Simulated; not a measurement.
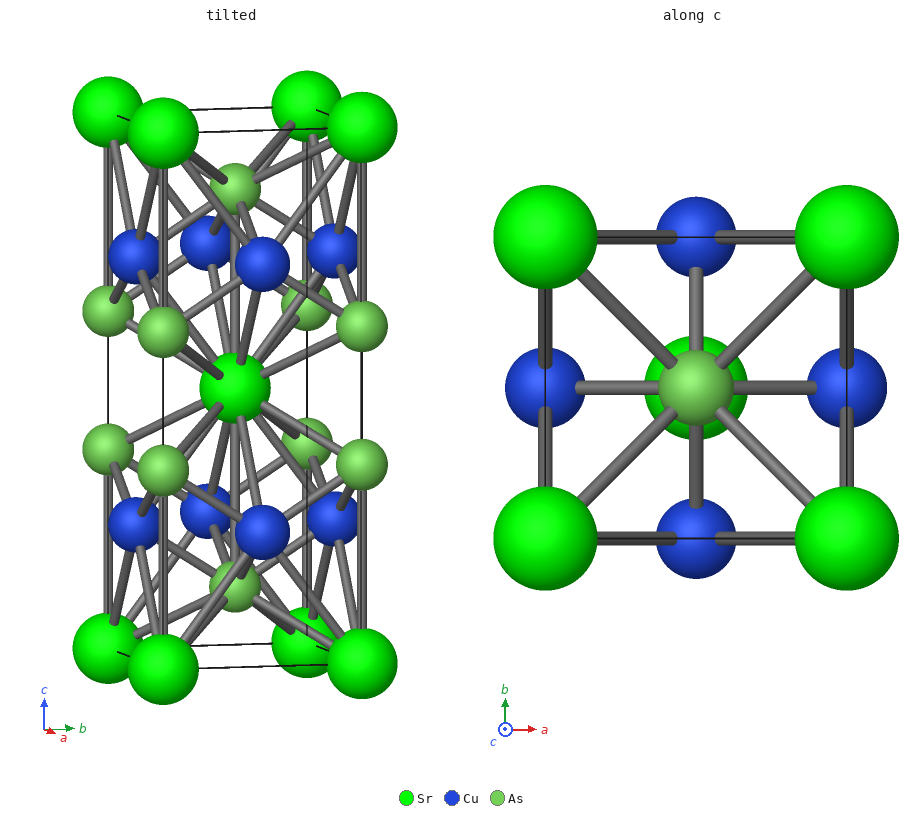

Structure drawing (ball-and-stick), viewed slightly off an axis and along the c axis. The edges of the conventional unit cell are marked. Cell: a = 4.21 Å, b = 4.21 Å, c = 10.99 Å, α = 90.00°, β = 90.00°, γ = 90.00°.

Origin of the cell: a structure listed in the Materials Project. Earlier steps of the study may have refined or changed the cell and positions. The program was used for an electronic-structure calculation on it.

Question: What structure is drawn here?

Answer: The solid is SrCu2As2. The lattice is body-centred tetragonal and the space group I4/mmm (No. 139). The structure is of the kind named ThCr₂Si₂ type. The cell has 10 atoms, namely 2 Sr, 4 Cu, 4 As.

Setup: DFT LDA, scalar-relativistic, plane waves, PAW; a cutoff energy of 420 eV, k-points about 0.18 Å⁻¹ apart, Gaussian smearing of 0.1 eV, no spin polarisation.

Question: Classify it as metallic or gapped, with the value.

Answer: No gap: in this calculation bands cross the Fermi level.

Question: What net charge does each kind of atom have (Bader)?

Answer: Sr +1.34 e; Cu +0.02 e; As -0.69 e.

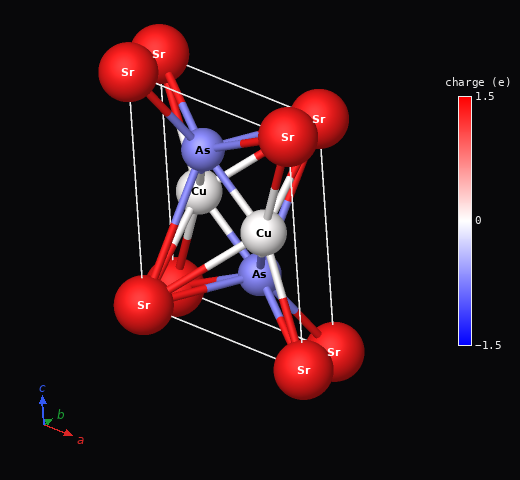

The atoms coloured by those charges. The run's cell of 5 atoms is drawn in a reduced setting, so axes and origin can differ from the first picture.

Question: Has the structure come to rest?

Answer: No. The largest force is 0.33 eV/Å, on As. The pressure is -6.6 GPa, so the cell would contract.

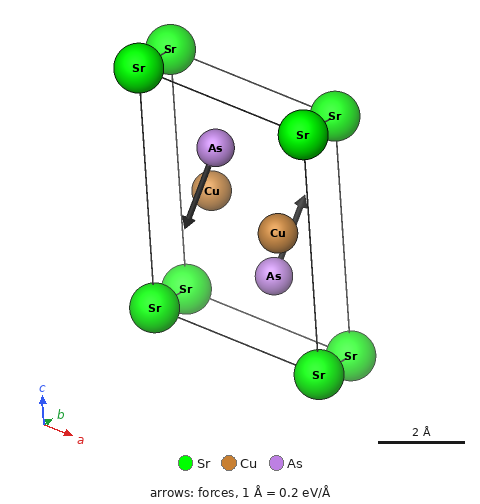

The forces as arrows. The run's cell of 5 atoms is drawn in a reduced setting, so axes and origin can differ from the first picture.

Run time: a run of the LDA single point behind this (5 atoms in its input) needed 1.7 min on 2 threads of Arm Neoverse V2, with a peak memory of 1.4 GiB. The command was `dft run input.yaml --threads 2 --pin off --max-ram 5120MiB --backend cpu --events-out ev --progress --plain --runs-dir out`. The host was shared, so the time is rough. The program was a development build.
